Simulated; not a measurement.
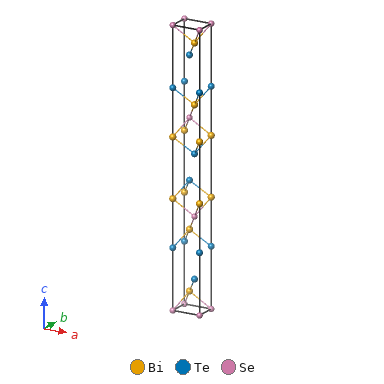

System: Bi₂Te₂Se, space group R-3m (No. 166). The picture shows the conventional cell.

Structure:
```yaml
crystal:
  lattice:
    - [2.16097, 1.24764, 10.58557]
    - [-2.16097, 1.24764, 10.58557]
    - [0.00000, -2.49527, 10.58557]
  atoms:
    - { symbol: Bi, position: [0.39172, 0.39172, 0.39172] }
    - { symbol: Bi, position: [0.60828, 0.60828, 0.60828] }
    - { symbol: Te, position: [0.78040, 0.78040, 0.78040] }
    - { symbol: Te, position: [0.21960, 0.21960, 0.21960] }
    - { symbol: Se, position: [0.00000, 0.00000, 0.00000] }
```

Calculation: plane-wave DFT, no spin polarisation; energies at scaled volumes of the given cell, shape and fractions fixed, counted from the fit's minimum, third-order Birch-Murnaghan fit. Level: r2SCAN with D4.

k mesh 7×7×7; occupations Fermi–Dirac; smearing width 0.05 eV; potentials built-in PAW; wave cutoff 500 eV; density cutoff 2000 eV.

Predict the energy and pressure against volume. The volume takes the values 32.19, 32.88, 33.56, 34.25, 34.93, 35.62, 36.30 Å³/atom.

A third-order Birch–Murnaghan fit gives V0 = 33.85 Å³/atom, B0 = 53.1 GPa and B′ = 4.5. The energy is 14.77 meV/atom at volume 32.19 Å³/atom and 25.86 meV/atom at 36.30 Å³/atom; the lowest computed point is at volume 33.56 Å³/atom (0.42 meV/atom), and no other minimum shows. The pressure falls from 2.98 GPa at volume 32.19 Å³/atom to −3.17 GPa at 36.30 Å³/atom, and changes sign near 33.86 Å³/atom.

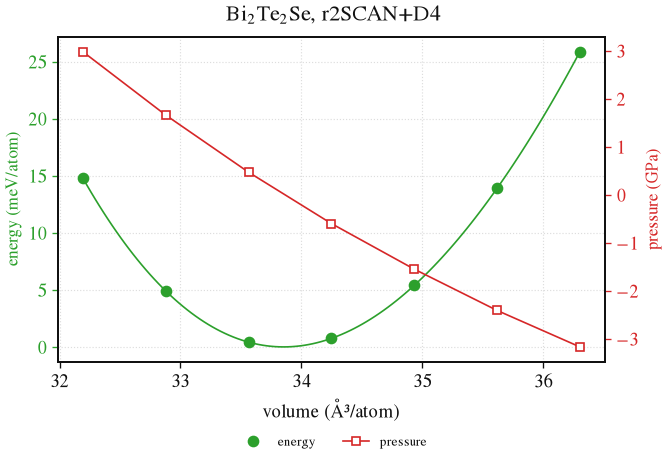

Caveats: spin-orbit coupling left out, heavy elements; the atomic fractions, and in a volume scan the shape, are frozen while scaling, which makes layered, chain and framework solids too stiff.

Run time: the r2SCAN+D4 equation of state behind this (5 atoms in its input) took 2.6 min (wall time) on 2 threads of Arm Neoverse V1. The host was shared, and the program was a development build.
